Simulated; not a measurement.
# Two runs on WN₂

System: WN₂ (R-3m, 3 atoms in the cell).
Method of run A: Kohn-Sham DFT of a periodic cell, r2SCAN0, built-in PAW, no spin polarisation.

The structure derives from an entry of the Crystallography Open Database. Text and figures count atoms from 1; the logs count them from 0 in places.

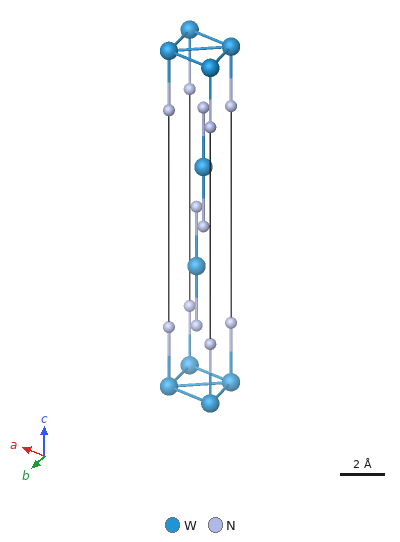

Fig. 1: The structure (ball-and-stick view of the cell 3 times as large as that of the calculation, set on its symmetry axes, seen at an oblique angle). An atom can appear more than once, as a periodic image.

### Input, run A
```yaml
crystal:
  lattice:
    - [1.445, 0.834271139, 5.4666666667]
    - [-1.445, 0.834271139, 5.4666666667]
    - [0.0, -1.668542278, 5.4666666667]
  atoms:
    - { symbol: W, position: [0.0, 0.0, 0.0] }
    - { symbol: "N", position: [0.823, 0.823, 0.823] }
    - { symbol: "N", position: [0.177, 0.177, 0.177] }
hamiltonian:
  xc: r2scan0
  pseudopotentials: { kind: paw }
kpoints:
  mp_grid: { grid: [6, 6, 6] }
scf:
  occupations: { method: fermi_dirac, width: 0.05 }
output:
  forces: true
  stress: true
  eigenvalues: true
```

Hardware: 1 × NVIDIA H100 80GB HBM3, 2 threads of AMD EPYC (Zen 3), 1656 GiB of memory available, shared host.

### Output, shortened to warnings, some set-up lines, iterations and results (run A)
```
Warning: output.stress: scf.convergence.dr2_threshold = 1e-7 eV (the SCF's general default) is looser than the 3e-10 eV advised for a printed stress (1e-10 eV for each atom of the cell: 3). What an SCF threshold leaves in a stress goes as its square root, and in the free energy as the threshold itself, and one threshold admits the most on a small cell: of the crystals measured, under no hybrid …
Warning: output.stress: scf.exx.energy_threshold = 1e-6 eV is looser than the 3e-8 eV advised for a stress under a hybrid functional (1e-8 eV for each atom of the cell: 3). Every SCF of the exchange loop can meet its threshold on dr2 while the loop round them stops early: no threshold on dr2 bounds what that leaves in the stress. Set scf.exx.energy_threshold to 3e-8 eV or tighter. The threshold …
Basis set: ecut = 500 eV, 997 PW (Γ), FFT grids on a1−a3, a2−a3, a3, exchange–correlation on 96×96×180 points (64 copies of the dense FFT grid, shifted against one another)
Symmetry: 12 space group operations
k-points: 32 of 216
Initial density: superposition of atomic densities (neutral atoms: chi_scale 0, normalization atom), corrected by the library's trained network
[...]
SCF iter   1: F=—  HF=-11157.791960 eV  |F-HF|=—  |Δ(HF+E_count)|=         —  Δρ=1.27e-2  dr2=1.02e-1  dr2_τ=4.43e-2  ethr=1.77e-3  ⟨swp⟩=5.2  Hψ=2045  notcnv=0
SCF iter   2: F=—  HF=-11157.796609 eV  |F-HF|=—  |Δ(HF+E_count)|=   4.65e-3  Δρ=5.95e-3  dr2=9.68e-3  dr2_τ=3.78e-3  ethr=4.00e-5  ⟨swp⟩=3.4  Hψ=2072  notcnv=0  defer=5
SCF iter   3: F=—  HF=-11157.799497 eV  |F-HF|=—  |Δ(HF+E_count)|=   2.89e-3  Δρ=4.49e-3  dr2=2.83e-2  dr2_τ=8.21e-4  ethr=4.00e-5  ⟨swp⟩=3.3  Hψ=1114  notcnv=0  defer=7  …
SCF iter   4: F=—  HF=-11157.797783 eV  |F-HF|=—  |Δ(HF+E_count)|=   1.71e-3  Δρ=2.28e-3  dr2=4.21e-3  dr2_τ=1.75e-4  ethr=4.00e-5  ⟨swp⟩=3.1  Hψ=1013  notcnv=0  defer=8
SCF iter   5: F=—  HF=-11157.797582 eV  |F-HF|=—  |Δ(HF+E_count)|=   2.00e-4  Δρ=2.78e-4  dr2=3.70e-5  dr2_τ=1.42e-6  ethr=1.76e-5  ⟨swp⟩=2.6  Hψ=964  notcnv=0
[... 52 lines ...]
SCF iter  11: F=-11151.500596 eV  HF=-11151.500596 eV  |F-HF|=7.28e-12  |Δ(HF+E_count)|=  4.91e-11  Δρ=1.43e-7  dr2=1.67e-11  dr2_τ=1.95e-13  ethr=1.29e-12  ⟨swp⟩=4.0  …
SCF 7 converged in 11 iterations: F = -11151.500596 eV  dr2 = 1.67e-11
SCF iter   1: F=—  HF=-11151.500596 eV  |F-HF|=—  |Δ(HF+E_count)|=         —  Δρ=4.95e-7  dr2=1.26e-10  dr2_τ=1.80e-11  ethr=3.72e-11  ⟨swp⟩=5.9  Hψ=1380  notcnv=0
SCF iter   2: F=-11151.500596 eV  HF=-11151.500596 eV  |F-HF|=6.55e-11  |Δ(HF+E_count)|=  8.37e-11  Δρ=3.33e-7  dr2=8.91e-11  dr2_τ=6.07e-12  ethr=1.00e-12  ⟨swp⟩=3.0  Hψ=978 …
SCF 8 converged in 2 iterations: F = -11151.500596 eV  dr2 = 8.91e-11
  Residual-converged pass: ⟨swp⟩=3.1  Hψ=1186  notcnv=0  max |occ|·‖R‖ = 2.6e-7 eV (tolerance 2.7e-7 eV)  dr2=8.92e-11  dr2_τ=6.23e-12  dr2_onsite=1.48e-12  max |Δocc| = 1.8e-14
hybrid outer 7: dexx = +8.763e-11 eV, tail = 2.30e-10 eV, Δε = 2.06e-5 eV (about 1.50e-5 eV left of the loop's levels), ΔF = 5.52e-5 eV/Å (tail 4.96e-5)
hybrid SCF converged: 7 outer / 45 inner (+9 warm-up), last move |dexx| = 8.76e-11 eV, tail = 2.30e-10 eV
Stability not checked: this state was not tested for a lower state beside it, because the functional holds exact exchange (a hybrid, or Hartree-Fock), whose exchange loop this test does not read (fock_operator; see scf.lower_state_search)
Free energy (F): -11151.500596 eV
Frozen-core exchange: fock
Harris-Foulkes:  -11151.500596 eV  (|F-HF|=6.55e-11)
Internal energy: -11151.495489 eV  (E = F + TS)
E sigma→0 (E₀):  -11151.498042 eV
Entropy (-TS):   -0.005107 eV (-1.702 meV/atom)
Fermi energy:    11.644451 eV
--- Per-component energies (eV) ---
  E_band       = -264.201290
  E_kinetic    = 683.598334
  E_local      = -1237.099252  (includes V_loc(G=0)·N_el)
  E_nonlocal   = 94.454293
  E_hartree    = 398.628014
  E_xc         = -278.085631
  E_vxc        = -318.530483  (∫ρ·V_xc dr)
  E_exx        = -72.984323  (= α·E_x^exact, valence–valence)
  E_paw        = -8847.100073  (= ΣΔE_a)
  E_vpaw       = -153.713207  (= ΣTr[D̂ρ^β])
  E_aug_tail   = -0.000016  (compensation charges beyond the density's cutoff)
  E_vtau       = 15.801785  (kinetic-family band-sum trace: ∫τ·v_τ [+ j·A + Jᵃ·Aᵃ] dr)
  E_ewald      = -1889.484446
  E_core_change = -3.422389  (= ΣΔE_core)
  E_smearing   = -0.005107  (= −TS)
  E_closure    = 0.000000  (closes the sum)
  Σ components = -11151.500596   (vs F -11151.500596, Δ=0.00e0)
--- Forces (eV/Å), atoms counted from 1 ---
  atom   1  W      0.00000000     0.00000000     0.00000000
  atom   2  N      0.00000000    -0.00000000    -1.27133422
  atom   3  N      0.00000000     0.00000000     1.27133422
  max |Σ_I F_I| component: 4.44e-16 eV/Å
--- Stress (GPa, compression-positive) ---
      -32.161348       0.000000       0.000000
        0.000000     -32.161348       0.000000
        0.000000       0.000000     -18.201987
  P = ⅓ Tr σ = -27.5082 GPa (-275.082 kbar)
```

The input of run B differs as follows (lines with − go, lines with + come):
```diff
-  xc: r2scan0
+  xc: pbe0
```

What does this change do to the results?

The total energies belong to different methods, so their difference says nothing on which is more stable or more accurate. The pressure goes from −27.51 to −25.58 GPa. The largest force goes from 1.271 to 1.117 eV/Å. The functional changes from r2scan0 to PBE0. The SCF takes 57 iterations against 54. The default cutoff goes from 500 to 420 eV with the change. The plane waves at Γ go from 997 to 781.

### Output, shortened to warnings, some set-up lines, iterations and results (run B)
```
Warning: output.stress: scf.convergence.dr2_threshold = 1e-7 eV (the SCF's general default) is looser than the 3e-10 eV advised for a printed stress (1e-10 eV for each atom of the cell: 3). What an SCF threshold leaves in a stress goes as its square root, and in the free energy as the threshold itself, and one threshold admits the most on a small cell: of the crystals measured, under no hybrid …
Warning: output.stress: scf.exx.energy_threshold = 1e-6 eV is looser than the 3e-8 eV advised for a stress under a hybrid functional (1e-8 eV for each atom of the cell: 3). Every SCF of the exchange loop can meet its threshold on dr2 while the loop round them stops early: no threshold on dr2 bounds what that leaves in the stress. Set scf.exx.energy_threshold to 3e-8 eV or tighter. The threshold …
Basis set: ecut = 420 eV, 781 PW (Γ), FFT grids on a1−a3, a2−a3, a3, exchange–correlation on 40×40×80 points (8 copies of the dense FFT grid, shifted against one another)
Symmetry: 12 space group operations
k-points: 32 of 216
Initial density: superposition of atomic densities (neutral atoms: chi_scale 0, normalization atom), corrected by the library's trained network
[...]
SCF iter   1: F=—  HF=-11144.293057 eV  |F-HF|=—  |Δ(HF+E_count)|=         —  Δρ=1.47e-2  dr2=2.21e-1  ethr=1.77e-3  ⟨swp⟩=5.1  Hψ=2027  notcnv=0
SCF iter   2: F=—  HF=-11144.285944 eV  |F-HF|=—  |Δ(HF+E_count)|=   7.11e-3  Δρ=1.08e-2  dr2=1.42e-1  ethr=9.21e-4  ⟨swp⟩=2.1  Hψ=1011  notcnv=0
SCF iter   3: F=—  HF=-11144.274918 eV  |F-HF|=—  |Δ(HF+E_count)|=   1.10e-2  Δρ=2.21e-3  dr2=8.84e-4  ethr=3.99e-6  ⟨swp⟩=4.7  Hψ=2307  notcnv=0
SCF iter   4: F=—  HF=-11144.274981 eV  |F-HF|=—  |Δ(HF+E_count)|=   6.34e-5  Δρ=7.29e-4  dr2=3.88e-4  ethr=3.69e-6  ⟨swp⟩=3.0  Hψ=1018  notcnv=0
SCF iter   5: F=—  HF=-11144.274927 eV  |F-HF|=—  |Δ(HF+E_count)|=   5.41e-5  Δρ=1.43e-4  dr2=1.26e-5  ethr=1.62e-6  ⟨swp⟩=2.4  Hψ=934  notcnv=0
[... 53 lines ...]
SCF iter   3: F=—  HF=-11140.660222 eV  |F-HF|=—  |Δ(HF+E_count)|=   1.98e-7  Δρ=2.08e-5  dr2=5.92e-7  ethr=7.81e-10  ⟨swp⟩=3.2  Hψ=1138  notcnv=0  defer=4
SCF iter   4: F=—  HF=-11140.660222 eV  |F-HF|=—  |Δ(HF+E_count)|=   4.07e-9  Δρ=6.23e-6  dr2=9.95e-9  ethr=7.81e-10  ⟨swp⟩=3.4  Hψ=1060  notcnv=0  defer=2
SCF iter   5: F=—  HF=-11140.660222 eV  |F-HF|=—  |Δ(HF+E_count)|=   6.45e-9  Δρ=1.52e-6  dr2=1.11e-9  ethr=3.08e-11  ⟨swp⟩=3.8  Hψ=1124  notcnv=0  defer=6
SCF iter   6: F=-11140.660222 eV  HF=-11140.660222 eV  |F-HF|=1.78e-10  |Δ(HF+E_count)|=  2.91e-11  Δρ=4.45e-7  dr2=2.06e-10  ethr=4.20e-12  ⟨swp⟩=3.3  Hψ=1035  notcnv=0  …
SCF 6 converged in 6 iterations: F = -11140.660222 eV  dr2 = 2.06e-10
  Residual-converged pass: ⟨swp⟩=3.7  Hψ=1274  notcnv=0  max |occ|·‖R‖ = 2.6e-7 eV (tolerance 2.7e-7 eV)  dr2=2.08e-10  dr2_onsite=2.37e-12  max |Δocc| = 6.9e-13
hybrid outer 5: dexx = +2.150e-6 eV, tail = 3.02e-9 eV, Δε = 6.02e-3 eV (about 4.69e-4 eV left of the loop's levels), ΔF = 6.79e-4 eV/Å (tail 1.36e-4)
at 6 of the mixer's solves, all of them in the SCFs whose states led to this one, it left a direction of its history that read negative out of its fit and stepped the other way along it
hybrid SCF converged: 5 outer / 49 inner (+8 warm-up), last move |dexx| = 2.15e-6 eV, tail = 3.02e-9 eV
Stability not checked: this state was not tested for a lower state beside it, because the functional holds exact exchange (a hybrid, or Hartree-Fock), whose exchange loop this test does not read (fock_operator; see scf.lower_state_search)
Free energy (F): -11140.660222 eV
Frozen-core exchange: fock
Harris-Foulkes:  -11140.660222 eV  (|F-HF|=1.78e-10)
Internal energy: -11140.654719 eV  (E = F + TS)
E sigma→0 (E₀):  -11140.657471 eV
Entropy (-TS):   -0.005503 eV (-1.834 meV/atom)
Fermi energy:    11.778889 eV
--- Per-component energies (eV) ---
  E_band       = -250.772277
  E_kinetic    = 682.951319
  E_local      = -1236.662178  (includes V_loc(G=0)·N_el)
  E_nonlocal   = 94.742117
  E_hartree    = 397.769920
  E_xc         = -292.139698
  E_vxc        = -293.848375  (∫ρ·V_xc dr)
  E_exx        = -72.843125  (= α·E_x^exact, valence–valence)
  E_paw        = -8822.005537  (= ΣΔE_a)
  E_vpaw       = -147.808730  (= ΣTr[D̂ρ^β])
  E_aug_tail   = 0.000089  (compensation charges beyond the density's cutoff)
  E_ewald      = -1889.484446
  E_core_change = -2.983181  (= ΣΔE_core)
  E_smearing   = -0.005503  (= −TS)
  E_closure    = -0.000000  (closes the sum)
  Σ components = -11140.660222   (vs F -11140.660222, Δ=1.82e-12)
--- Forces (eV/Å), atoms counted from 1 ---
  atom   1  W      0.00000000    -0.00000000     0.00000000
  atom   2  N      0.00000000    -0.00000000    -1.11748680
  atom   3  N      0.00000000     0.00000000     1.11748680
  max |Σ_I F_I| component: 3.37e-29 eV/Å
--- Stress (GPa, compression-positive) ---
      -29.595742       0.000000       0.000000
        0.000000     -29.595742       0.000000
        0.000000       0.000000     -17.557605
  P = ⅓ Tr σ = -25.5830 GPa (-255.830 kbar)
```

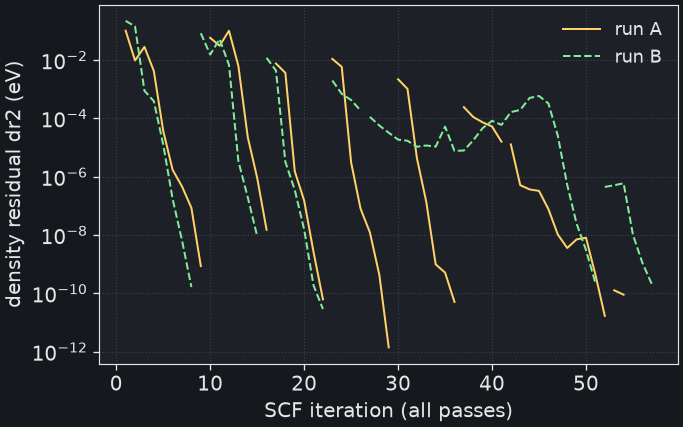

Fig. 2: Convergence of the two runs: density residual dr2 against the SCF iteration. A break in a curve parts two SCF passes. Run A takes 54 iterations in all, and run B takes 57.

### The two runs side by side

```csv
quantity,run A,run B
outcome,converged,converged
free energy per atom (eV),−3717.1669,−3713.5534
"energy per atom, smearing taken to zero (eV)",−3717.1660,−3713.5525
gap on the mesh (eV),0.00,0.00
pressure (GPa),−27.51,−25.58
largest force (eV/Å),1.271,1.117
SCF iterations,54,57
irreducible k-points,32,32
plane waves at Γ,997,781
wall time (shared host),32 s,25 s
```

For both runs: Warnings: the exchange loop's threshold is looser than advised for the stress; the SCF threshold is looser than advised for the printed stress. Spin–orbit coupling is left out, which matters for W. For run A: The cell is under a tension of 28 GPa at this level, so it is not at its volume of zero pressure. For run B: The cell is under a tension of 26 GPa at this level, so it is not at its volume of zero pressure.
